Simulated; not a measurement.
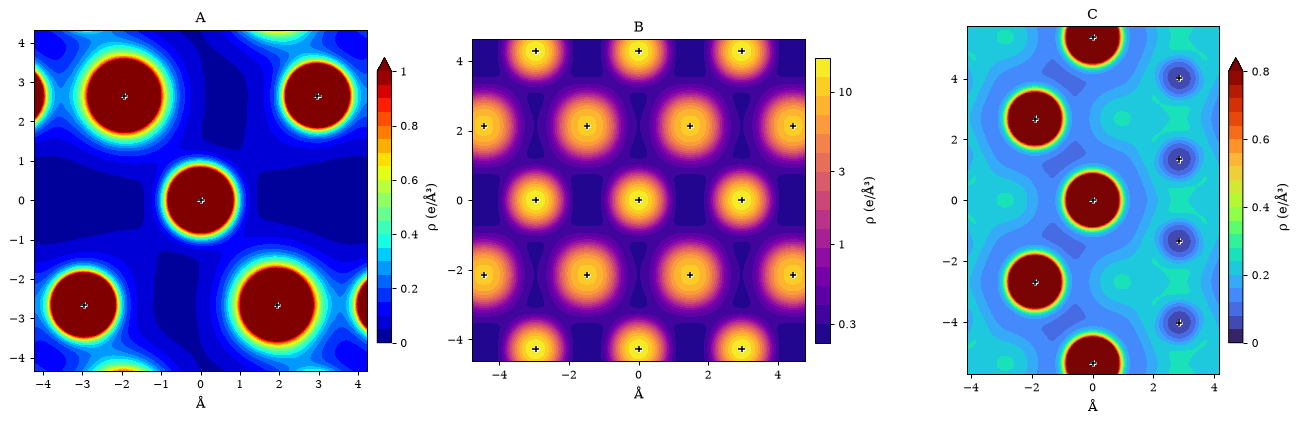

The valence pseudo-density of 3 systems, each on a plane through atoms (crosses mark nuclei in the plane).

Theory: DFT PBE, scalar-relativistic, plane waves, PAW.

System 1: VRu, the (011̄) plane of the conventional cell. Space group P4/mmm; computed without spin polarisation.

```
V Ru
1.0
     2.96000    0.00000    0.00000
     0.00000    2.96000    0.00000
     0.00000    0.00000    3.09000
V Ru
1 1
Direct
  0.50000 0.50000 0.50000
  0.00000 0.00000 0.00000
```

System 2: ScAl2, the (011) plane of the conventional cell. Space group Fd-3m; a cell that goes back to a database of computed crystals (as listed there, or changed since), not necessarily the ambient phase.

```xyz
24
Lattice="7.5866 0.0000 0.0000 0.0000 7.5866 0.0000 0.0000 0.0000 7.5866" Properties=species:S:1:pos:R:3 pbc="T T T"
Sc    0.0000    0.0000    0.0000
Sc    3.7933    3.7933    0.0000
Sc    3.7933    0.0000    3.7933
Sc    0.0000    3.7933    3.7933
Sc    1.8966    1.8966    1.8966
Sc    5.6899    5.6899    1.8966
Sc    5.6899    1.8966    5.6899
Sc    1.8966    5.6899    5.6899
Al    4.7416    0.9483    0.9483
Al    0.9483    4.7416    0.9483
Al    0.9483    0.9483    4.7416
Al    4.7416    4.7416    4.7416
Al    4.7416    2.8450    2.8450
Al    0.9483    6.6383    2.8450
Al    0.9483    2.8450    6.6383
Al    4.7416    6.6383    6.6383
Al    6.6383    0.9483    2.8450
Al    2.8450    4.7416    2.8450
Al    2.8450    0.9483    6.6383
Al    6.6383    4.7416    6.6383
Al    6.6383    2.8450    0.9483
Al    2.8450    6.6383    0.9483
Al    2.8450    2.8450    4.7416
Al    6.6383    6.6383    4.7416
```

System 3: CaMn2Bi2, the (110) plane of the conventional cell. Space group P-3m1; a cell that goes back to a database of computed crystals (as listed there, or changed since), not necessarily the ambient phase; the program warned that this state isn't the lowest known; spin-polarised.

Q: Match each panel to its system.

A: Panel A is system 3, CaMn2Bi2: the plane holds Ca, Mn and Bi. Ca–Bi (3.29 Å): ρ is about 0.14 e/Å³ halfway, with its minimum of 0.11 e/Å³ about 1.4 Å from Ca. Panel B is system 1, VRu: the plane holds V and Ru. V–Ru (2.60 Å): ρ at the midpoint is about 0.38 e/Å³. Panel C is system 2, ScAl2: the plane holds Sc and Al. Al–Al (2.68 Å): ρ is about 0.25 e/Å³ halfway.

Time and hardware: 3 timed runs behind this (inputs of 2 to 6 atoms) took 11 s to 2.7 min of wall time each, on 1 to 2 threads of Arm Neoverse V1. Among them: PBE single point (2 atoms), 11 s on one thread; PBE cell relaxation (6 atoms), 21 s on one thread. Launch command of the longest: `dft run input.yaml --threads 2 --pin off --max-ram 5120MiB --backend cpu --events-out ev --progress --plain --runs-dir out`. This isn't a like-for-like benchmark. The hosts were shared, so the times are rough. The program was a development build.
